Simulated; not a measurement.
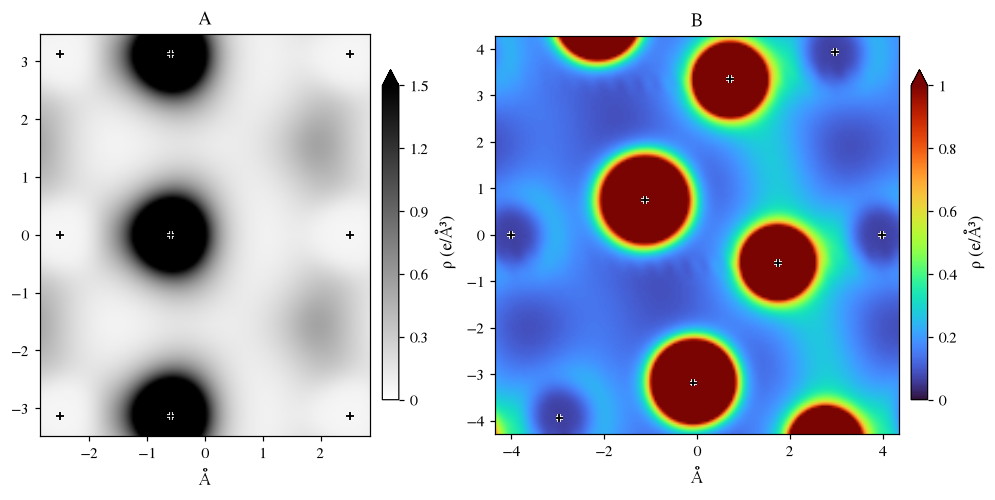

The valence electron density of 2 systems, each on a plane through atoms (crosses mark nuclei in the plane).

Method: DFT PBE, scalar-relativistic, plane waves, PAW.

System 1: Gd3LuAl16Ni4, the (11̄0) plane of the calculation cell. Spin-polarised.

```cif
data_structure
_symmetry_space_group_name_H-M 'P 1'
_symmetry_Int_Tables_number 1
_cell_length_a 7.7580
_cell_length_b 7.7576
_cell_length_c 7.9944
_cell_angle_alpha 97.679
_cell_angle_beta 97.647
_cell_angle_gamma 116.678
_cell_volume 415.81
loop_
_atom_site_label
_atom_site_type_symbol
_atom_site_fract_x
_atom_site_fract_y
_atom_site_fract_z
_atom_site_occupancy
Al1 Al 0.24667 0.24895 0.00045 1
Al2 Al 0.75055 0.75314 0.00024 1
Al3 Al 0.50303 0.00057 0.00032 1
Al4 Al 0.99900 0.49661 0.00042 1
Al5 Al 0.83726 0.08736 0.84924 1
Al6 Al 0.33571 0.58585 0.84689 1
Al7 Al 0.16258 0.91266 0.15086 1
Al8 Al 0.66265 0.41266 0.15083 1
Al9 Al 0.62863 0.68192 0.62055 1
Al10 Al 0.12793 0.18038 0.61971 1
Al11 Al 0.36788 0.31605 0.37586 1
Al12 Al 0.87169 0.81974 0.37621 1
Al13 Al 0.56975 0.12163 0.37622 1
Al14 Al 0.06607 0.61781 0.37577 1
Al15 Al 0.43187 0.87864 0.62056 1
Al16 Al 0.93033 0.37796 0.61960 1
Gd1 Gd 0.56487 0.31719 0.76497 1
Gd2 Gd 0.06717 0.81490 0.76500 1
Gd3 Gd 0.43307 0.68303 0.23293 1
Lu1 Lu 0.93311 0.18308 0.23457 1
Ni1 Ni 0.23825 0.98641 0.44994 1
Ni2 Ni 0.73642 0.48820 0.44990 1
Ni3 Ni 0.76274 0.01277 0.54825 1
Ni4 Ni 0.26037 0.51039 0.54731 1
```

System 2: AlN, the (11̄0) plane of the conventional cell. Space group P6₃mc; a cell that goes back to a database of computed crystals (as listed there, or changed since), not necessarily the ambient phase.

```cif
data_structure
_symmetry_space_group_name_H-M 'P 1'
_symmetry_Int_Tables_number 1
_cell_length_a 3.1302
_cell_length_b 3.1302
_cell_length_c 5.0180
_cell_angle_alpha 90.000
_cell_angle_beta 90.000
_cell_angle_gamma 120.000
_cell_volume 42.58
loop_
_atom_site_label
_atom_site_type_symbol
_atom_site_fract_x
_atom_site_fract_y
_atom_site_fract_z
_atom_site_occupancy
Al1 Al 0.66667 0.33333 0.49923 1
Al2 Al 0.33333 0.66667 0.99923 1
N1 N 0.66667 0.33333 0.88077 1
N2 N 0.33333 0.66667 0.38077 1
```

Which map belongs to which system?

Panel A is system 2, AlN: the plane holds Al and N. Al–N (1.91 Å): the density is about 0.66 e/Å³ at the midpoint. Panel B is system 1, Gd3LuAl16Ni4: the plane holds Al, Gd, Lu and Ni. Al–Ni (2.33 Å): the density is about 0.4 e/Å³ at the midpoint.

Of two timed runs behind this (PBE cell relaxation; inputs of 4 to 24 atoms), the shorter needed 4.3 s of wall time and the longer 6.4 min, on 8 threads of Intel Xeon Platinum 8488C (Sapphire Rapids) or Intel Xeon at 2.5 GHz (Skylake/Cascade Lake). Launch command of the longer: `dft run input.yaml --threads 8 --pin off --max-ram 14336MiB --backend cpu --events-out ev --progress --plain --runs-dir out`. The hosts were shared, and the program was a development build.
